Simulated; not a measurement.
Take the following structure.

```cif
data_structure
_symmetry_space_group_name_H-M 'R 3 m :H'
_symmetry_Int_Tables_number 160
_cell_length_a 4.2604
_cell_length_b 4.2604
_cell_length_c 20.8939
_cell_angle_alpha 90.000
_cell_angle_beta 90.000
_cell_angle_gamma 120.000
_cell_volume 328.44
loop_
_atom_site_label
_atom_site_type_symbol
_atom_site_symmetry_multiplicity
_atom_site_Wyckoff_symbol
_atom_site_fract_x
_atom_site_fract_y
_atom_site_fract_z
_atom_site_occupancy
Al1 Al 3 a 0.00000 0.00000 0.00026 1
In1 In 3 a 0.33333 0.66667 0.16604 1
P1 P 3 a 0.66667 0.33333 0.21343 1
Sb1 Sb 3 a 0.33333 0.66667 0.03693 1
```

Q: What crystal do these data define?

A: The stoichiometry is AlInSbP. The lattice is rhombohedral (trigonal R) and the space group R3m (No. 160). Counting shared atoms by their share gives 3 Al, 3 In, 3 Sb, 3 P, or 12 atoms. Al bonds to three Sb and one P in a tetrahedral arrangement (2.58 Å to Sb, 2.51 Å to P). Each In atom has three P and one Sb in a tetrahedral arrangement (2.65 Å to P, 2.70 Å to Sb) around it. The neighbours of P are three In and one Al in a tetrahedral arrangement (2.65 Å to In, 2.51 Å to Al). Sb is linked to three Al and one In in a tetrahedral arrangement (2.58 Å to Al, 2.70 Å to In). The bonds build a three-dimensional framework.

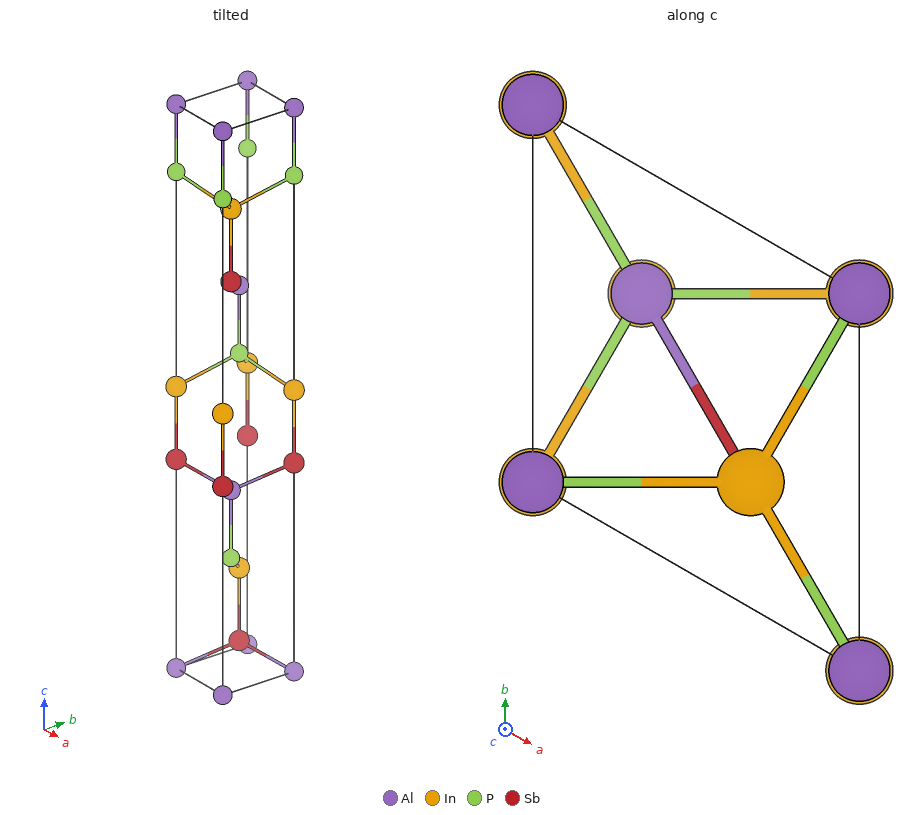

Shown here is a ball-and-stick view of the crystal, taken slightly off an axis and along the c axis. The frame is the conventional unit cell; atoms at its boundary are shown with their periodic copies. Colours: aluminium purple, indium orange, antimony red, phosphorus green.

The structure comes from a structure listed in the Materials Project, with elements exchanged, so it need not be a known form of the compound. Earlier steps of the study, as a rule a relaxation of our own, may have changed the cell and positions, so they can lie some per cent off the listed ones. It was set up as input for a calculation with the program.

The r2SCAN cell relaxation behind this (12 atoms in its input) was stopped at its time limit after 42 s of wall time on 2 threads of Arm Neoverse V2, with a peak memory of 1.6 GiB. Launch command: `dft run input.yaml --threads 2 --pin off --max-ram 5120MiB --backend cpu --events-out ev --progress --plain --runs-dir out`. The host was shared, and the program was a development build.
